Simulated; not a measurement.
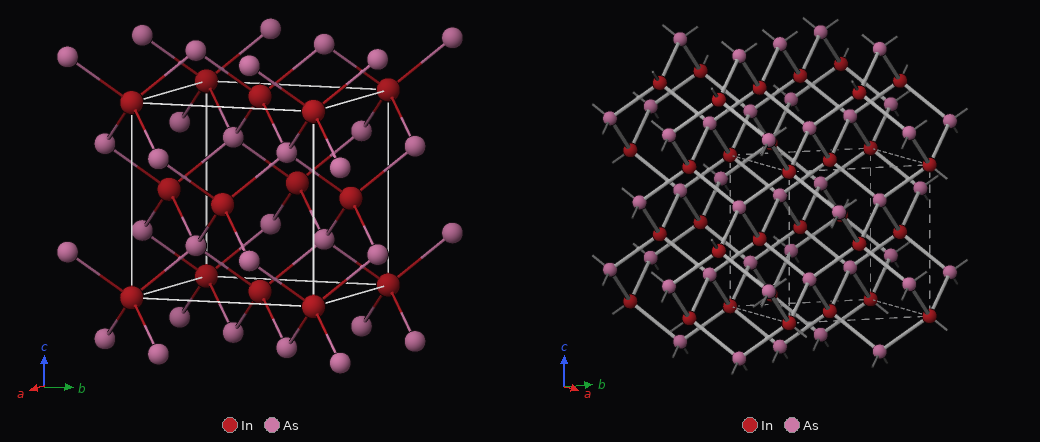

Left: the structure. Right: its underlying net. Nodes are coloured by element. Edges to nodes outside the piece are drawn as stubs.

InAs (space group F-43m, No. 216): a calculation's input that goes back to an entry of the Crystallography Open Database (an earlier step may have relaxed or displaced it).

Bonds are taken as As–In below 3 Å; no other contact counts. The graph is simplified in the usual way: terminal and isolated atoms are pruned, two-connected atoms become edges.

The result is a uninodal 4-connected, three-periodic net: In and As are 4-connected nodes. It is the dia net, known from diamond, zinc blende and cristobalite. It is a single net, without interpenetration.

```
     node  links  point symbol     coordination sequence
In and As      4            6⁶  4 12 24 42 64 92 124 162
```

Timing: the HSE06 single point behind this (2 atoms in its input) took 6.9 s of wall time on 4 threads of Intel Xeon 6975P-C (Granite Rapids). The host was shared, and the program was a development build.
